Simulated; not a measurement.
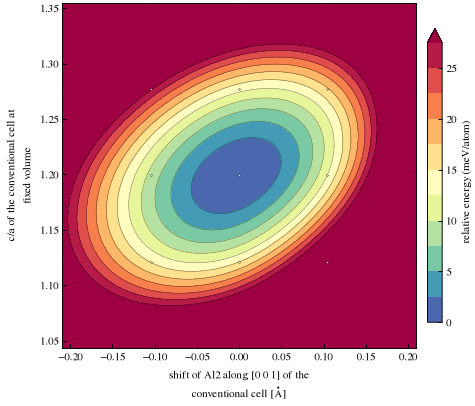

BaAlGeH (P3m1, No. 156; 4 atoms in the cell). The energy is mapped over a free internal coordinate and the cell. Coordinates scanned: (1) shift of Al2 along [0 0 1] of the conventional cell, Cartesian (0 0 1), its symmetry partners moved as symmetry demands (measured in the relaxed cell); (2) c/a of the conventional cell at fixed volume. Nothing is relaxed (all other coordinates fixed). The grid has 5 × 5 points. Points are written as (first, second). All energies are given in meV/atom relative to the lowest grid point. The calculation used an electronic-structure code, DFT PBE, scalar-relativistic, plane waves, PAW. Settings: cutoff 520 eV, k-mesh 9×9×6 in the order of the run's cell vectors, gaussian smearing 0.05 eV, no spin polarisation.

The picture shows filled contours, dots at the grid points, one colour for all values above the top of the scale. Between grid points the surface is interpolated.

Q: Where is the minimum, and how stiff is the well along each coordinate?

A: The interpolated minimum is at the first coordinate ≈ 0.000 Å, the second coordinate ≈ 1.199. The curvatures there are about 7.8 eV/Å² and 18 eV, with a cross term of about −4.3 eV/Å (per cell of 4 atoms). Round the minimum the valley is somewhat tilted: raising the first coordinate shifts the best value of the second coordinate upwards (coupling k₁₂/√(k₁₁k₂₂) about −0.4).

Time and hardware: the run behind this (4 atoms in its input) took 5.8 min of wall time on one thread of Arm Neoverse V2. The command was `dft run input.yaml --threads 1 --pin off --max-ram 2048MiB --backend cpu --events-out ev --progress --plain --runs-dir out`. The host was shared with other jobs. The program was a development build.
